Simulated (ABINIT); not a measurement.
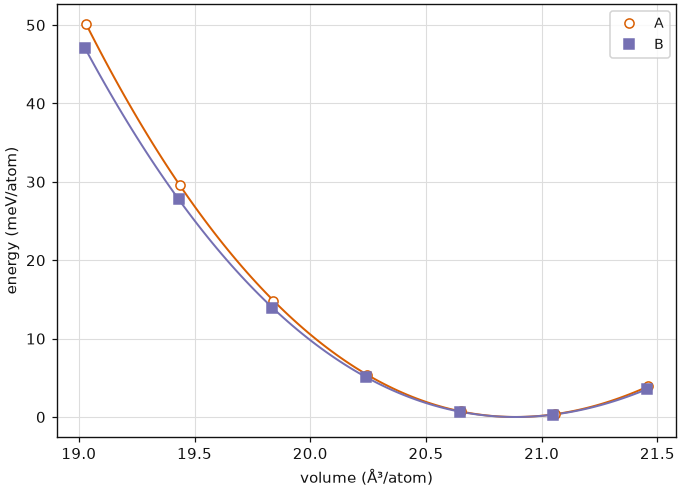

The figure compares two calculations of the energy against volume, each curve from its own zero. The first is for AlP, space group F-43m (No. 216).

The cell holds 2 atoms.

Method: plane-wave DFT, no spin polarisation; energies at scaled volumes of the given cell, shape and fractions fixed, counted from the fit's minimum, third-order Birch-Murnaghan fit (ABINIT 10.8.3). Level: PBE.

| setting | value |
| --- | --- |
| k mesh | 8×8×8 |
| occupations | Fermi–Dirac |
| smearing width | 0.05 eV |
| potentials | JTH PAW PBE v2.0 |
| wave cutoff | 544.2 eV |
| program settings | ecut fine grid 1088.46 eV |

In the second, Al is replaced by Ga on all its sites, which gives GaP in the same structure.

**Which of A and B is the second calculation, and what did the change do?**

B. The equilibrium volume hardly changes (20.89 and 20.89 Å³/atom) and the bulk modulus falls from 83.2 to 77.3 GPa (−7.1 %).

For both, limits of the calculation: pressures at fixed basis lie under the slope of the energies.

V0 and the bulk modulus come from third-order Birch–Murnaghan fits.

Timing: of two timed runs behind this (PBE equation of state; inputs of 2 atoms), the shorter needed 51 s of wall time and the longer 1.7 min, on one thread of Arm Neoverse V1. The hosts were shared, so the times are rough.
